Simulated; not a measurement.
Read the following structure.

```cif
data_structure
_symmetry_space_group_name_H-M 'P 1'
_symmetry_Int_Tables_number 1
_cell_length_a 5.1158
_cell_length_b 5.1158
_cell_length_c 5.1158
_cell_angle_alpha 90.000
_cell_angle_beta 90.000
_cell_angle_gamma 90.000
_cell_volume 133.89
loop_
_atom_site_label
_atom_site_type_symbol
_atom_site_fract_x
_atom_site_fract_y
_atom_site_fract_z
_atom_site_occupancy
Zr1 Zr 0.00000 0.00000 0.00000 1
O1 O 0.25000 0.75000 0.75000 1
O2 O 0.25000 0.25000 0.75000 1
Zr2 Zr 0.00000 0.50000 0.50000 1
O3 O 0.25000 0.25000 0.25000 1
O4 O 0.25000 0.75000 0.25000 1
Zr3 Zr 0.50000 0.00000 0.50000 1
O5 O 0.75000 0.75000 0.25000 1
O6 O 0.75000 0.25000 0.25000 1
Zr4 Zr 0.50000 0.50000 0.00000 1
O7 O 0.75000 0.25000 0.75000 1
O8 O 0.75000 0.75000 0.75000 1
```

Q: Characterise the structure given above.

A: Formula: ZrO₂. The symmetry is that of Fm-3m (No. 225), on a face-centred cubic lattice. It belongs to the family called fluorite (CaF₂ type). Content of the cell: 4 Zr, 8 O (Z = 4). Each Zr has eight O in a cubic arrangement at 2.22 Å. The neighbours of O are four Zr in a tetrahedral arrangement at 2.22 Å. Some metal-metal contacts may not be counted. The bonds build a three-dimensional framework.

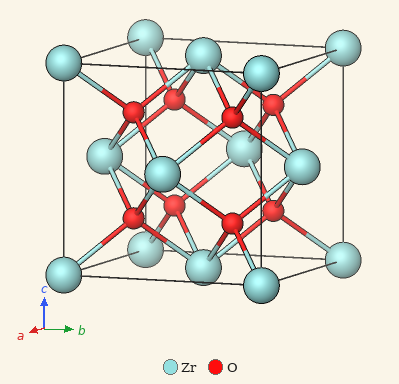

The figure gives a ball-and-stick picture of the atoms, viewed slightly off an axis. Atoms at the boundary of the conventional unit cell (the box) are drawn once for each face, edge or corner they touch. Colours: zirconium light teal, oxygen red.

The cell started as a structure listed in the Materials Project. Earlier steps of the study may have refined or changed the cell and positions. It went into a calculation with the program.

Run time: a run of the calculation behind this (3 atoms in its input, 2 SCF iterations) took 2.2 s of wall time on one thread of Intel Xeon Platinum 8488C (Sapphire Rapids), with a peak memory of 0.35 GiB. Launch command: `dft run input.yaml --threads 1 --pin off --max-ram 2560MiB --backend cpu --events-out ev --progress --plain --runs-dir out`. The host was shared with other jobs. The program was a development build.
